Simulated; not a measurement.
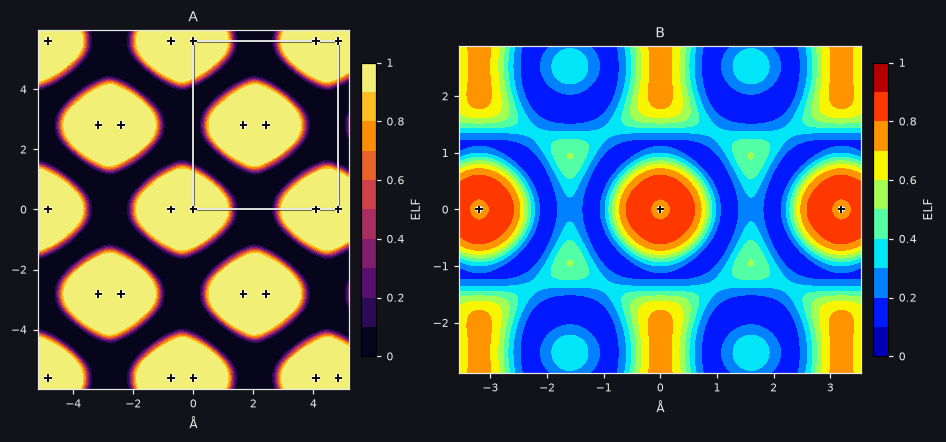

The ELF of 2 systems, each on a plane through atoms (crosses mark nuclei in the plane).

All numbers below come from Kohn-Sham DFT of a periodic cell, RPBE, built-in PAW.

System 1: H, the (11̄0) plane of the conventional cell. Space group I4/mmm; a cell that goes back to a database of computed crystals (as listed there, or changed since), not necessarily the ambient phase.

```cif
data_structure
_symmetry_space_group_name_H-M 'P 1'
_symmetry_Int_Tables_number 1
_cell_length_a 3.9701
_cell_length_b 3.9701
_cell_length_c 4.8345
_cell_angle_alpha 90.000
_cell_angle_beta 90.000
_cell_angle_gamma 90.000
_cell_volume 76.20
loop_
_atom_site_label
_atom_site_type_symbol
_atom_site_fract_x
_atom_site_fract_y
_atom_site_fract_z
_atom_site_occupancy
H1 H 0.00000 0.00000 0.07726 1
H2 H 0.50000 0.50000 0.57726 1
H3 H 0.00000 0.00000 0.92274 1
H4 H 0.50000 0.50000 0.42274 1
```

System 2: Hf, the (010) plane of the conventional cell. Space group P6₃/mmc; computed pressure about 4 GPa in this cell.

Question: Match each panel to its system.

Answer: Panel A is system 1, H: the plane holds H. H–H (0.75 Å): the ELF peaks at about 1 between the atoms. Panel B is system 2, Hf: the plane holds Hf. Hf–Hf (3.20 Å): the ELF is about 0.30 at the midpoint (no localised pair shows between them).

Wall time of the runs with 2 atoms in the input: RPBE band structure, 2.1 s; RPBE cell relaxation, 9.3 s. They ran on 2 threads of Arm Neoverse V2. Launch command: `dft run input.yaml --threads 2 --pin off --max-ram 5632MiB --backend cpu --events-out ev --progress --plain --runs-dir out`. This isn't a like-for-like benchmark. The hosts were shared, and the program was a development build.
